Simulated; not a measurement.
```cif
data_structure
_symmetry_space_group_name_H-M 'P 1'
_symmetry_Int_Tables_number 1
_cell_length_a 3.1263
_cell_length_b 3.1263
_cell_length_c 27.3497
_cell_angle_alpha 90.000
_cell_angle_beta 90.000
_cell_angle_gamma 120.000
_cell_volume 231.50
loop_
_atom_site_label
_atom_site_type_symbol
_atom_site_fract_x
_atom_site_fract_y
_atom_site_fract_z
_atom_site_occupancy
W1 W 0.66667 0.33333 0.50000 1
W2 W 0.33333 0.66667 0.72234 1
W3 W 0.33333 0.66667 0.27778 1
S1 S 0.66667 0.33333 0.77937 1
S2 S 0.66667 0.33333 0.33491 1
S3 S 0.33333 0.66667 0.55712 1
S4 S 0.66667 0.33333 0.66521 1
S5 S 0.66667 0.33333 0.22075 1
S6 S 0.33333 0.66667 0.44288 1
```

Space group P-6m2; a cell that goes back to a database of computed crystals (as listed there, or changed since), not necessarily the ambient phase.

These are results of DFT LDA, scalar-relativistic, plane waves, PAW, not measurements.

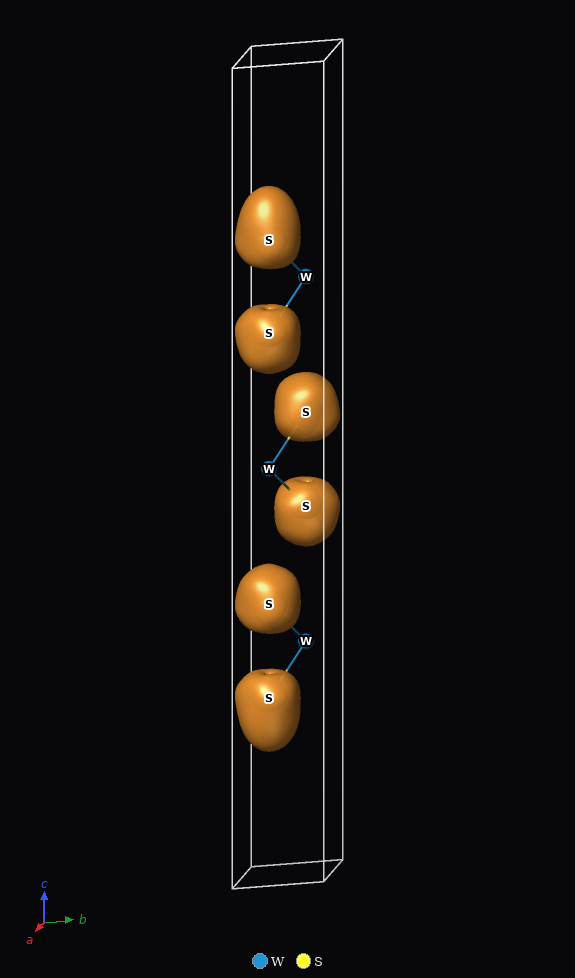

WS$_{2}$. Isosurface of the ELF at 0.7 (orange), seen slightly off an axis. Only the valence region is drawn (cores and ρ < 0.01 e/Å³ removed). Sticks mark near contacts.

Core electrons are frozen (PAW), and the valence fields are smoothed inside the atomic spheres.

Where are the electrons localised?

The surface consists of six regions wrapped around S (the valence shell of each), counted in one cell of 9 atoms. Regions shared between cells count once.

Values along some short contacts:
W–S (2.39 Å): the ELF peaks at about 0.85 in the valence shell of S, 0.8 Å from its nucleus, and is about 0.50 at the midpoint.

Cost: the LDA cell relaxation behind this (9 atoms in its input) took 26 s (wall time) on 4 threads of virtual AMD Turin (Zen 5), with a peak memory of 0.74 GiB. The command was `dft run input.yaml --threads 4 --pin off --max-ram 12288MiB --backend cpu --events-out ev --progress --plain --runs-dir out`. The host was shared with other jobs. The program was a development build.
